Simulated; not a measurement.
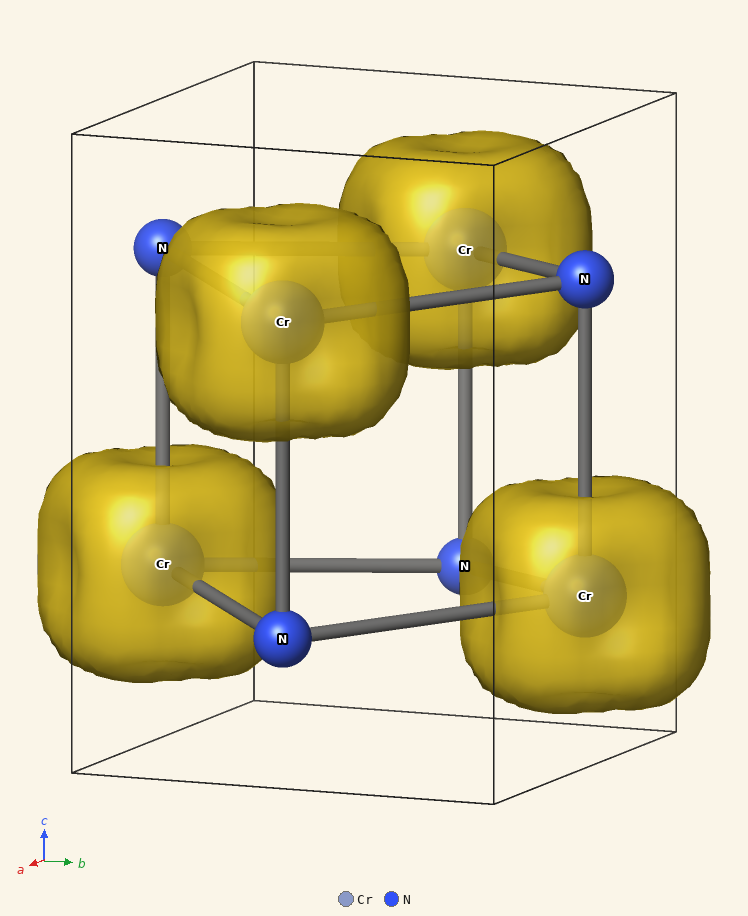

*CrN. Isosurface of the magnetisation density (up minus down) at +0.3 e/Å³ (yellow), seen slightly off an axis. Sticks mark near contacts.*

Space group P4/nmm; a structure from a database of computed crystals, not necessarily the ambient phase; not relaxed (largest force 1.6 eV/Å); computed pressure about 25 GPa in this cell; the SCF solution may not be the lowest one; the program warned that another magnetic order may lie lower; spin-polarised.

Method: Kohn-Sham DFT of a periodic cell, r2SCAN, built-in PAW.

Which atoms carry the moments, and with what signs?

Answer. The spin density sits on Cr: +2.3 μB (×2) in one cell of 4 atoms: parallel moments (a ferromagnetic arrangement) in this solution. The cell of the calculation (4 atoms) carries 5.5 μB of net spin moment.

Cost: the r2SCAN single point behind this (4 atoms in its input) took 27 s on 2 threads of Intel Xeon at 2.5 GHz (Skylake/Cascade Lake), with a peak memory of 0.52 GiB. The host was shared, so the time is rough. The program was a development build.
